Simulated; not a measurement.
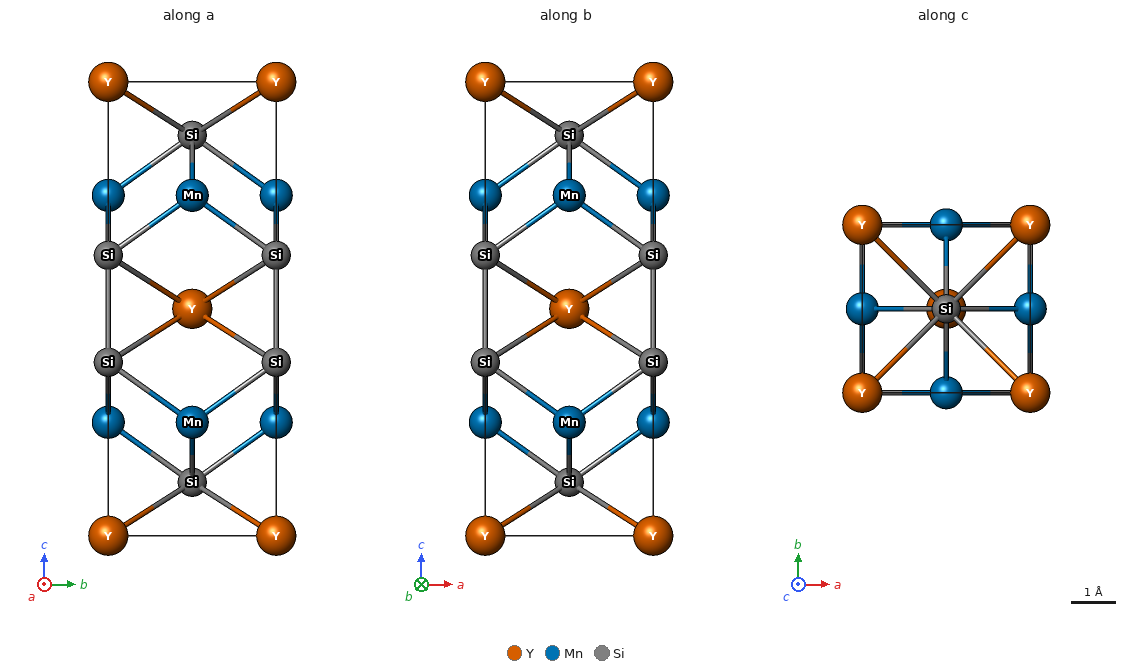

The figure gives a ball-and-stick picture of the atoms, viewed along the a axis, along the b axis and along the c axis. Atoms at the boundary of the conventional unit cell (the box) are drawn once for each face, edge or corner they touch.

Edges and angles: a = 3.882 Å, b = 3.882 Å, c = 10.492 Å, α = 90.00°, β = 90.00°, γ = 90.00°.

The composition is YMn2Si2.

> Identify the Bravais lattice.

Body-centred tetragonal.

> State the space group and its number.

I4/mmm (No. 139), with Y on 2a, Mn on 4d and Si on 4e.

> Describe the bonded network.

The bonds build a three-dimensional framework.

Starting structure: a structure as deposited in the Crystallography Open Database. Earlier steps of the study, as a rule a relaxation of our own, may have changed the cell and positions, so they can lie some per cent off the listed ones. An electronic-structure calculation with the program was run on it.

The run behind this (5 atoms in its input, 3 SCF iterations) took 6.7 min on one thread of virtual AMD Turin (Zen 5), with a peak memory of 2.4 GiB. The host was shared, and the program was a development build.
